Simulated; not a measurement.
# Two runs on SiO$_{2}$

System: SiO$_{2}$ (12 atoms in the cell).
Method of the first run: DFT r2SCAN, scalar-relativistic, plane waves, PAW, no spin polarisation.

The structure derives from a Materials Project entry. Text and figures count atoms from 1; the logs count them from 0 in places.

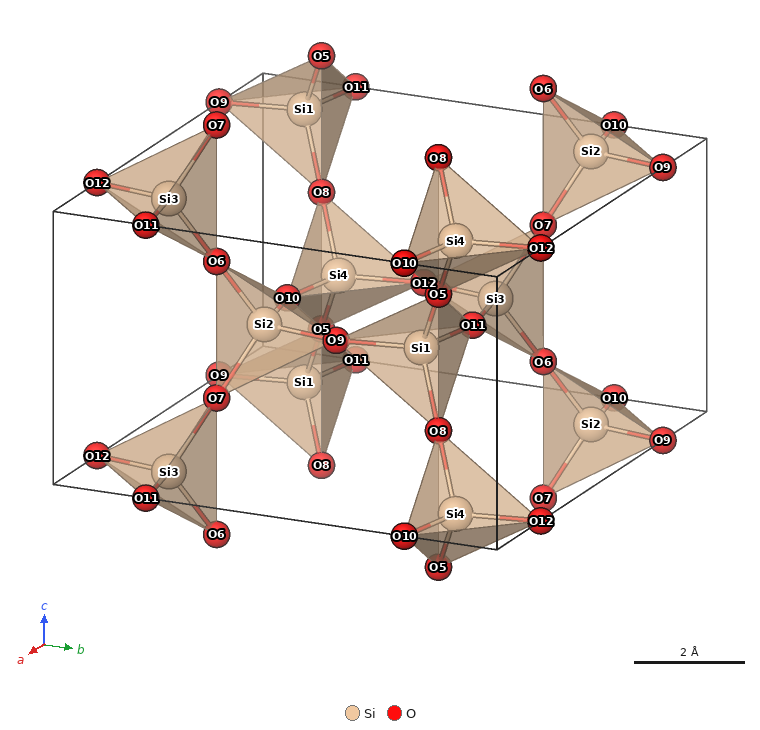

The structure (polyhedral view of the cell 2 times as large as that of the calculation, set on its symmetry axes, seen slightly off an axis; polyhedra are completed across the faces of the cell; atoms are numbered from 1 in the order of the input).

### The input, the first run
```yaml
crystal:
  lattice:
    - [-4.4693744152, 4.4693744152, 2.6157360999]
    - [4.4693744152, -4.4693744152, 2.6157360999]
    - [4.4693744152, 4.4693744152, -2.6157360999]
  atoms:
    - { symbol: Si, position: [0.1769634091, 0.1769634091, 0.3539268182] }
    - { symbol: Si, position: [0.8230365909, 0.1769634091, 0.0] }
    - { symbol: Si, position: [0.1769634091, 0.8230365909, 0.0] }
    - { symbol: Si, position: [0.8230365909, 0.8230365909, 0.6460731819] }
    - { symbol: O, position: [0.5, 0.5, 0.5] }
    - { symbol: O, position: [0.0, 0.5, 0.0] }
    - { symbol: O, position: [0.5, 0.0, 0.0] }
    - { symbol: O, position: [0.0, 0.0, 0.5] }
    - { symbol: O, position: [0.0, 0.208840375, 0.208840375] }
    - { symbol: O, position: [0.791159625, 0.0, 0.791159625] }
    - { symbol: O, position: [0.208840375, 0.0, 0.208840375] }
    - { symbol: O, position: [0.0, 0.791159625, 0.791159625] }
basis:
  ecutwfc: 500
kpoints:
  mp_grid: { grid: [6, 6, 6] }
  band_path: { path: [VBM, CBM], npoints: 2 }
hamiltonian:
  xc: r2scan
scf:
  occupations: { method: gaussian, width: 0.02 }
output:
  forces: true
  stress: true
  eigenvalues: true
checkpoint:
  read: start.run
  write: ck
  compress: false
  write_wavefunctions: false
  write_every: 100000
```

Command:
```bash
dft run input.yaml --threads 2 --pin off --max-ram 5120MiB --backend cpu --events-out ev --progress --plain --runs-dir out
```

Hardware: 2 threads of Intel Xeon (Granite Rapids), 192 GiB of memory available, shared host.

### Output, shortened to warnings, some set-up lines, iterations and results (the first run)
```
Basis set: ecut = 500 eV, 5317 PW (Γ), exchange–correlation on 200×200×200 points (64 copies of the dense FFT grid, shifted against one another)
Symmetry: 16 space group operations
k-points: 30 of 216
Initial density: read from a saved state, or passed on in memory by an earlier SCF of this step, an earlier step, the calling program or the single point that the run made first
[...]
SCF iter   1: F=—  HF=-7120.119584 eV  |F-HF|=—  |Δ(HF+E_count)|=         —  Δρ=5.69e-6  dr2=7.85e-8  dr2_τ=4.67e-9  ethr=2.20e-7  ⟨swp⟩=4.3  Hψ=10929  notcnv=0
SCF iter   2: F=—  HF=-7120.119756 eV  |F-HF|=—  |Δ(HF+E_count)|=   1.72e-4  Δρ=2.73e-6  dr2=2.84e-8  dr2_τ=9.38e-10  ethr=1.23e-10  ⟨swp⟩=9.4  Hψ=6777  notcnv=0
SCF iter   3: F=-7120.119756 eV  HF=-7120.119756 eV  |F-HF|=2.65e-8  |Δ(HF+E_count)|=   1.41e-7  Δρ=1.96e-6  dr2=7.98e-9  dr2_τ=1.02e-9  ethr=4.43e-11  ⟨swp⟩=2.9  Hψ=4409  …
SCF 1 converged in 3 iterations: F = -7120.119756 eV  dr2 = 7.98e-9
NSCF: frozen V_eff on 30 k-points
NSCF: frozen V_eff on 30 k-points
NSCF: frozen V_eff on 30 k-points
NSCF: frozen V_eff on 5 k-points
NSCF: frozen V_eff on 6 k-points
NSCF: frozen V_eff on 6 k-points
NSCF: frozen V_eff on 6 k-points
NSCF: frozen V_eff on 3 k-points
NSCF: frozen V_eff on 3 k-points
SCF converged after 3 iterations
Free energy (F): -7120.119756 eV
Harris-Foulkes:  -7120.119756 eV  (|F-HF|=2.65e-8)
Internal energy: -7120.119756 eV  (E = F + TS)
E sigma→0 (E₀):  -7120.119756 eV
Fermi energy:    2.581932 eV
--- Per-component energies (eV) ---
  E_band       = -498.415415
  E_kinetic    = 1622.319667
  E_local      = -5500.067331  (includes V_loc(G=0)·N_el)
  E_nonlocal   = 471.986587
  E_hartree    = 2109.313281
  E_xc         = -799.357328
  E_vxc        = -1058.501753  (∫ρ·V_xc dr)
  E_paw        = -3368.845327  (= ΣΔE_a)
  E_vpaw       = -319.799719  (= ΣTr[D̂ρ^β])
  E_aug_tail   = 0.008524  (compensation charges beyond the density's cutoff)
  E_vtau       = 67.011482  (kinetic-family band-sum trace: ∫τ·v_τ [+ j·A + Jᵃ·Aᵃ] dr)
  E_ewald      = -1654.916569
  E_core_change = -0.561259  (= ΣΔE_core)
  E_smearing   = -0.000000  (= −TS)
  E_closure    = -0.000000  (closes the sum)
  Σ components = -7120.119756   (vs F -7120.119756, Δ=0.00e0)
--- Forces (eV/Å), atoms counted from 1 ---
  atom   1  Si     0.00004569     0.00004569     0.00000000
  atom   2  Si     0.00004569    -0.00004569    -0.00000000
  atom   3  Si    -0.00004569     0.00004569     0.00000000
  atom   4  Si    -0.00004569    -0.00004569     0.00000000
  atom   5  O      0.00000000     0.00000000     0.00000000
  atom   6  O      0.00000000    -0.00000000    -0.00000000
  atom   7  O      0.00000000    -0.00000000     0.00000000
  atom   8  O      0.00000000     0.00000000     0.00000000
  atom   9  O     -0.00008357     0.00000000     0.00000000
  atom  10  O     -0.00000000     0.00008357     0.00000000
  atom  11  O      0.00000000    -0.00008357    -0.00000000
  atom  12  O      0.00008357    -0.00000000     0.00000000
  max |Σ_I F_I| component: 1.63e-19 eV/Å
--- Stress (GPa, compression-positive) ---
       -0.002448      -0.000000       0.000000
       -0.000000      -0.002448       0.000000
        0.000000      -0.000000      -0.003574
  P = ⅓ Tr σ = -0.0028 GPa (-0.028 kbar)
```

For the second run the input was changed thus:
```diff
-    - [4.4693744152, 4.4693744152, -2.6157360999]
+    - [4.3041860493, 4.6345627811, -2.5190583254]
-    - { symbol: Si, position: [0.1769634091, 0.1769634091, 0.3539268182] }
-    - { symbol: Si, position: [0.8230365909, 0.1769634091, 0.0] }
-    - { symbol: Si, position: [0.1769634091, 0.8230365909, 0.0] }
-    - { symbol: Si, position: [0.8230365909, 0.8230365909, 0.6460731819] }
+    - { symbol: Si, position: [0.1733606655, 0.1845618242, 0.3538386743] }
+    - { symbol: Si, position: [0.8285060476, 0.1823027958, 0.0112006458] }
+    - { symbol: Si, position: [0.1714939524, 0.8176972042, -0.0112006458] }
+    - { symbol: Si, position: [0.8266393345, 0.8154381758, 0.6461613257] }
-    - { symbol: O, position: [0.0, 0.208840375, 0.208840375] }
-    - { symbol: O, position: [0.791159625, 0.0, 0.791159625] }
-    - { symbol: O, position: [0.208840375, 0.0, 0.208840375] }
-    - { symbol: O, position: [0.0, 0.791159625, 0.791159625] }
+    - { symbol: O, position: [0.0012860374, 0.2316556537, 0.2303078025] }
+    - { symbol: O, position: [0.8122021961, -0.0020348778, 0.8142545163] }
+    - { symbol: O, position: [0.1877978039, 0.0020348778, 0.1857454837] }
+    - { symbol: O, position: [-0.0012860374, 0.7683443463, 0.7696921975] }
```

What does this change do to the results?

With the same functional and potentials, the second run lies 1.2 meV per atom higher. The pressure goes from 0.00 to −0.99 GPa. The irreducible k-points go from 30 to 112. The plane waves at Γ go from 5317 to 5323. On the same kind of shared host the second run took about 4.1 times as long.

### Output, shortened to warnings, some set-up lines, iterations and results (the second run)
```
Basis set: ecut = 500 eV, 5323 PW (Γ), exchange–correlation on 200×200×200 points (64 copies of the dense FFT grid, shifted against one another)
Symmetry: 2 space group operations
k-points: 112 of 216
Initial density: read from a saved state, or passed on in memory by an earlier SCF of this step, an earlier step, the calling program or the single point that the run made first
[...]
SCF iter   1: F=—  HF=-7120.105595 eV  |F-HF|=—  |Δ(HF+E_count)|=         —  Δρ=1.57e-6  dr2=4.26e-9  dr2_τ=3.48e-10  ethr=2.15e-7  ⟨swp⟩=4.3  Hψ=41414  notcnv=0
SCF iter   2: F=—  HF=-7120.105766 eV  |F-HF|=—  |Δ(HF+E_count)|=   1.72e-4  Δρ=9.36e-7  dr2=1.61e-9  dr2_τ=2.40e-10  ethr=6.66e-12  ⟨swp⟩=9.3  Hψ=23553  notcnv=0
SCF iter   3: F=-7120.105766 eV  HF=-7120.105766 eV  |F-HF|=3.73e-11  |Δ(HF+E_count)|=  3.77e-10  Δρ=3.08e-7  dr2=2.29e-10  dr2_τ=2.68e-11  ethr=2.52e-12  ⟨swp⟩=1.0  Hψ=12978 …
SCF 1 converged in 3 iterations: F = -7120.105766 eV  dr2 = 2.29e-10
NSCF: frozen V_eff on 112 k-points
NSCF: frozen V_eff on 112 k-points
NSCF: frozen V_eff on 112 k-points
NSCF: frozen V_eff on 112 k-points
NSCF: frozen V_eff on 43 k-points
NSCF: frozen V_eff on 84 k-points
NSCF: frozen V_eff on 70 k-points
NSCF: frozen V_eff on 21 k-points
NSCF: frozen V_eff on 3 k-points
SCF converged after 3 iterations
Free energy (F): -7120.105766 eV
Harris-Foulkes:  -7120.105766 eV  (|F-HF|=3.73e-11)
Internal energy: -7120.105766 eV  (E = F + TS)
E sigma→0 (E₀):  -7120.105766 eV
Fermi energy:    2.578250 eV
--- Per-component energies (eV) ---
  E_band       = -497.232777
  E_kinetic    = 1620.495805
  E_local      = -5477.808479  (includes V_loc(G=0)·N_el)
  E_nonlocal   = 471.399357
  E_hartree    = 2099.465347
  E_xc         = -798.875254
  E_vxc        = -1057.883645  (∫ρ·V_xc dr)
  E_paw        = -3368.491441  (= ΣΔE_a)
  E_vpaw       = -319.388398  (= ΣTr[D̂ρ^β])
  E_aug_tail   = 0.008490  (compensation charges beyond the density's cutoff)
  E_vtau       = 67.013407  (kinetic-family band-sum trace: ∫τ·v_τ [+ j·A + Jᵃ·Aᵃ] dr)
  E_ewald      = -1665.738332
  E_core_change = -0.561259  (= ΣΔE_core)
  E_smearing   = -0.000000  (= −TS)
  E_closure    = 0.000000  (closes the sum)
  Σ components = -7120.105766   (vs F -7120.105766, Δ=0.00e0)
--- Forces (eV/Å), atoms counted from 1 ---
  atom   1  Si    -0.00026205    -0.00024228     0.00009098
  atom   2  Si    -0.00017249     0.00029476    -0.00000088
  atom   3  Si     0.00017249    -0.00029476     0.00000088
  atom   4  Si     0.00026205     0.00024228    -0.00009098
  atom   5  O      0.00000000     0.00000000     0.00000000
  atom   6  O      0.00000000     0.00000000     0.00000000
  atom   7  O      0.00000000     0.00000000     0.00000000
  atom   8  O      0.00000000     0.00000000     0.00000000
  atom   9  O     -0.00033916    -0.00006757    -0.00012891
  atom  10  O     -0.00005599    -0.00004529     0.00005657
  atom  11  O      0.00005599     0.00004529    -0.00005657
  atom  12  O      0.00033916     0.00006757     0.00012891
  max |Σ_I F_I| component: 1.36e-20 eV/Å
--- Stress (GPa, compression-positive) ---
       -0.504923      -0.014189      -0.522231
       -0.014187      -1.586148      -0.571996
       -0.522230      -0.571996      -0.889498
  P = ⅓ Tr σ = -0.9935 GPa (-9.935 kbar)
```

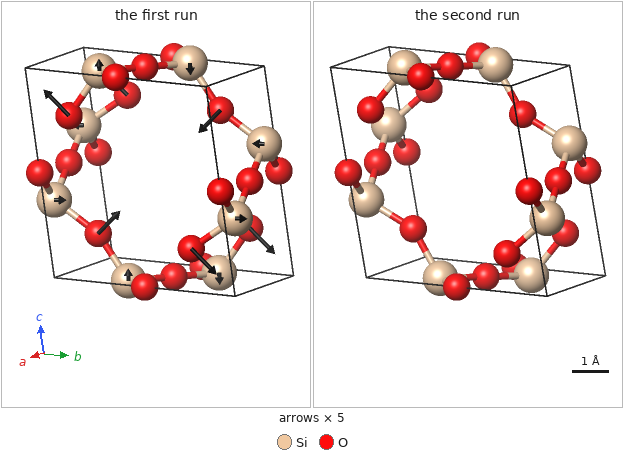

The two input geometries at one scale (ball-and-stick view of the reduced cell, seen slightly off an axis). The black arrows on the first give the shifts of the atoms relative to the cell, with their mean removed, magnified 5 times. The largest moves relative to the cell, 0.21 Å, are those of O atoms. Largest moves by element: O 0.21 Å, Si 0.07 Å. (The mean shift of all atoms is removed.) The drawn cell changes at constant volume: a stays at 5.231 Å, b stays at 6.841 Å, c 6.841 → 6.808 Å (−0.5 %), α 81.6° → 83.7°, β 67.5° → 68.3°. Among the contacts that change: O–Si 1.607 → 1.616 Å.

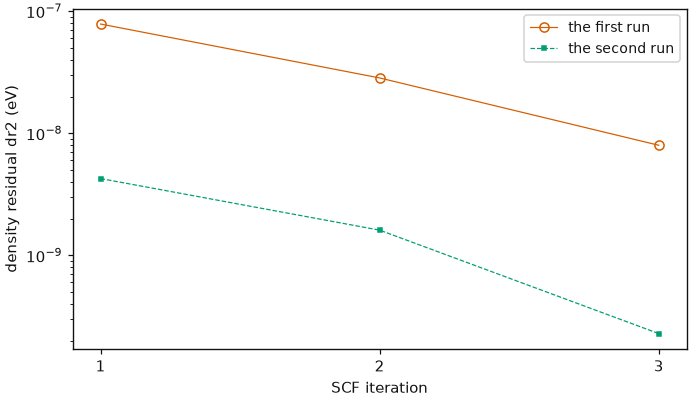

Convergence of the two runs: density residual dr2 against the SCF iteration. The first run takes 3 iterations in all, and the second run takes 3.

### The two runs side by side

| quantity | the first run | the second run |
| --- | --- | --- |
| outcome | converged | converged |
| free energy per atom (eV) | −593.3433 | −593.3421 |
| gap on the mesh (eV) | 6.08 | 6.06 |
| pressure (GPa) | 0.00 | −0.99 |
| largest force (eV/Å) | 0.000 | 0.000 |
| irreducible k-points | 30 | 112 |
| plane waves at Γ | 5317 | 5323 |
| wall time (shared host) | 19 s | 77 s |
